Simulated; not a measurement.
```
CELL_PARAMETERS angstrom
4.22500 0.00000 0.00000
0.00000 4.22500 0.00000
0.00000 0.00000 5.96215
ATOMIC_POSITIONS crystal
In 0.00000 0.00000 0.50000
Ga 0.50000 0.50000 0.00000
As 0.50000 0.00000 0.76847
As 0.00000 0.50000 0.23152
```

Space group P-4m2; a cell that goes back to a database of computed crystals (as listed there, or changed since), not necessarily the ambient phase; computed pressure about −3 GPa in this cell.

Level of theory: DFT PBEsol, scalar-relativistic, plane waves, PAW.

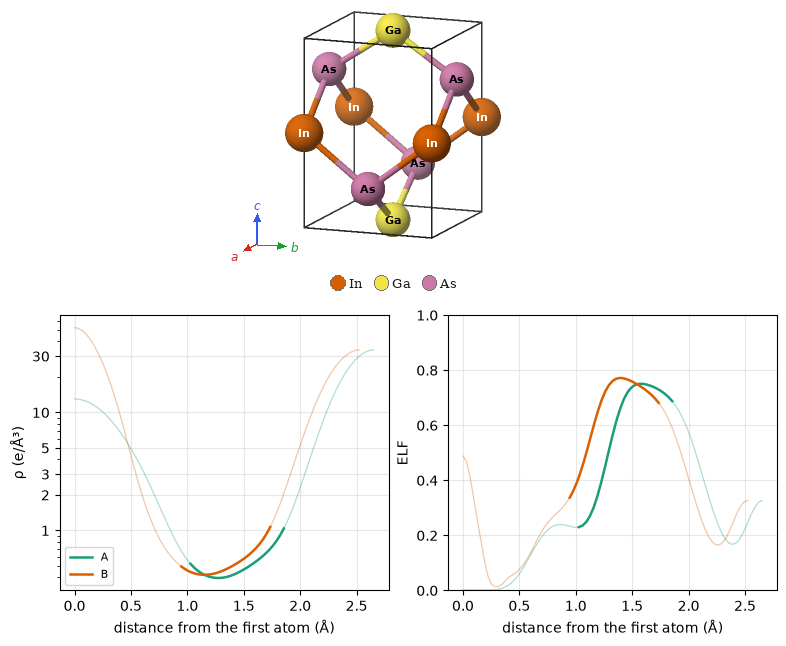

InGaAs2. Valence electron density and ELF along straight lines between neighbouring atoms. Thin, pale parts lie inside the atomic spheres. The structure is drawn too.

In a PAW calculation such maps are meaningful between the atoms, not at the nuclei.

Which curve belongs to which contact (Ga–As and In–As)? The first atom named is at distance zero.

Curve A: In–As (2.65 Å): ρ is about 0.4 e/Å³ halfway; the ELF peaks at about 0.75 between the atoms. Curve B: Ga–As (2.52 Å): ρ at the midpoint is about 0.44 e/Å³; the ELF peaks at about 0.75 between the atoms.

A run of the PBEsol single point behind this (4 atoms in its input) took 78 s of wall time on one thread of Arm Neoverse V2, with a peak memory of 0.66 GiB. Command: `dft run input.yaml --threads 1 --pin off --max-ram 2560MiB --backend cpu --events-out ev --progress --plain --runs-dir out`. The host was shared with other jobs. The program was a development build.
